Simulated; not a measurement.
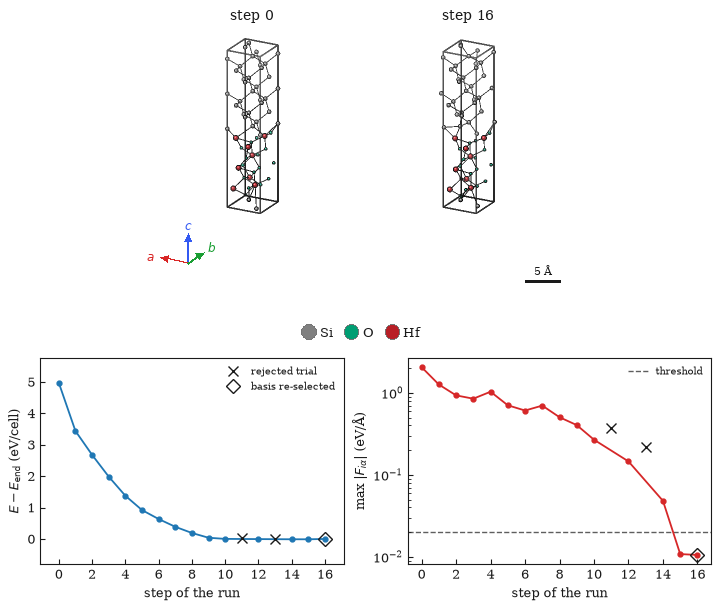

First and last geometry of a relaxation of an interface cell of composition Hf₂Si₅O₄, with the history of the run. A ball-and-stick model of the cell of the calculation (origin shifted), seen from a free direction.

Case: film shifted by (0, 0) in the plane.

All numbers below come from DFT PBE, scalar-relativistic, plane waves, PAW.

Input
```yaml
crystal:
  lattice:
    - [5.4700937548, 0.0, 0.0]
    - [0.0, 5.4700937548, 0.0]
    - [0.0, 0.0, 24.5361175095]
  atoms:
    - { symbol: Si, position: [0.25, 0.25, 0.0203781222] }
    - { symbol: Si, position: [-0.25, 0.75, 0.0203781222] }
    - { symbol: Si, position: [-0.5, 0.5, 0.0761132416] }
    - { symbol: Si, position: [0.0, 0.0, 0.0761132416] }
    - { symbol: Si, position: [-0.25, 0.25, 0.1318483609] }
    - { symbol: Si, position: [-0.75, 0.75, 0.1318483609] }
    - { symbol: Si, position: [-1.0, 0.5, 0.1875834803] }
    - { symbol: Si, position: [-0.5, 0.0, 0.1875834803] }
    - { symbol: Si, position: [-0.75, 0.25, 0.2433185997] }
    - { symbol: Si, position: [-1.25, 0.75, 0.2433185997] }
    - { symbol: Si, position: [-1.5, 0.5, 0.2990537191] }
    - { symbol: Si, position: [-1.0, 0.0, 0.2990537191] }
    - { symbol: Si, position: [-1.25, 0.25, 0.3547888385] }
    - { symbol: Si, position: [-1.75, 0.75, 0.3547888385] }
    - { symbol: Si, position: [-2.0, 0.5, 0.4105239579] }
    - { symbol: Si, position: [-1.5, 0.0, 0.4105239579] }
    - { symbol: Si, position: [-1.75, 0.25, 0.4662590773] }
    - { symbol: Si, position: [-2.25, 0.75, 0.4662590773] }
    - { symbol: Si, position: [-2.5, 0.5, 0.5219941967] }
    - { symbol: Si, position: [-2.0, 0.0, 0.5219941967] }
    - { symbol: O, position: [-2.0, 0.0, 0.5965781238] }
    - { symbol: O, position: [-2.1661529747, 0.5, 0.5965781238] }
    - { symbol: Hf, position: [-1.8867557761, 0.3319505331, 0.6390154304] }
    - { symbol: Hf, position: [-2.2793971986, -0.1680494669, 0.6390154304] }
    - { symbol: O, position: [-1.5968568048, 0.5544653733, 0.6744902286] }
    - { symbol: O, position: [-1.5692961699, 0.0544653733, 0.6744902286] }
    - { symbol: O, position: [-2.0968568048, 0.1098118331, 0.6939554351] }
    - { symbol: O, position: [-2.0692961699, -0.3901881669, 0.6939554351] }
    - { symbol: Hf, position: [-1.3867557761, 0.3323266733, 0.7294302333] }
    - { symbol: Hf, position: [-1.7793971986, -0.1676733267, 0.7294302333] }
    - { symbol: O, position: [-1.5, -0.3357227936, 0.77186754] }
    - { symbol: O, position: [-1.6661529747, 0.1642772064, 0.77186754] }
    - { symbol: O, position: [-2.0, -0.1572861593, 0.7986265874] }
    - { symbol: O, position: [-2.1661529747, 0.3427138407, 0.7986265874] }
    - { symbol: Hf, position: [-1.8867557761, 0.1746643738, 0.8410638941] }
    - { symbol: Hf, position: [-2.2793971986, -0.3253356262, 0.8410638941] }
    - { symbol: O, position: [-1.5968568048, 0.397179214, 0.8765386923] }
    - { symbol: O, position: [-1.5692961699, -0.102820786, 0.8765386923] }
    - { symbol: O, position: [-2.0968568048, -0.0474743262, 0.8960038988] }
    - { symbol: O, position: [-2.0692961699, -0.5474743262, 0.8960038988] }
    - { symbol: Hf, position: [-1.3867557761, 0.175040514, 0.931478697] }
    - { symbol: Hf, position: [-1.7793971986, -0.324959486, 0.931478697] }
    - { symbol: O, position: [-1.5, -0.4930089529, 0.9739160036] }
    - { symbol: O, position: [-1.6661529747, 0.0069910471, 0.9739160036] }
basis:
  ecutwfc: 420
kpoints:
  mp_grid: { grid: [5, 5, 1] }
hamiltonian:
  xc: pbe
scf:
  occupations: { method: gaussian, width: 0.05 }
output:
  forces: true
  stress: true
  eigenvalues: true
  populations: true
  write_density: true
  write_potential: true
  elf: true
  volumetric_format: npy
relax:
  adjacent_minimum: "off"
  f_tol: 0.02
  max_steps: 70
  cell: { fix: [a, b, gamma, alpha, beta], stress_tol: 0.15 }
```

Launched with:
```bash
dft run input.yaml --threads 8 --pin off --max-ram 20480MiB --backend cpu --events-out ev --progress --plain --runs-dir out
```

Q: Read the history and describe the run.

A: It converged. Over 13 accepted moves (16 points after the start) the energy falls by 4.974 eV per cell of the calculation. Largest force component: 2.1 eV/Å at the start, 0.011 eV/Å at the end. Pressure: −4.64 GPa at the start and −4.04 GPa at the end. The line search rejected the trial steps at points 11, 13 of the run, counted from 0. The SCF was repeated once at an unchanged geometry on a basis and grid sized afresh for the cell, which shifted the energy by 10.8 meV per cell of the calculation at most. The largest move relative to the cell is that of Si2, 1.32 Å roughly along [1 −1 0]. By element the largest moves are Si 1.32 Å, O 0.61 Å, Hf 0.59 Å. The drawn cell changes as follows: a = b unchanged at 5.470 Å, c 24.536 → 24.329 Å (−0.8 %); the volume changes by −0.8 %. Near-neighbour distances that change, for instance: Si2–Hf41 3.275 → 4.921 Å, Si19–Si20 3.868 → 2.418 Å, Si1–Si2 3.868 → 2.512 Å, Si2–Hf42 3.649 → 4.910 Å. Near contacts open: Si2–Hf41 (3.27 → 4.92 Å). Bond angles that change, for instance: Si18–Si20–Hf23 152.5° → 129.7°, Si18–Si20–O21 125.3° → 105.2°, Si1–O44–Hf41 100.3° → 119.5°.

Cost: the PBE cell relaxation behind this (44 atoms in its input) took 8.9 min (wall time) on 8 threads of Intel Xeon 6975P-C (Granite Rapids), with a peak memory of 6.6 GiB. The host was shared, and the program was a development build.
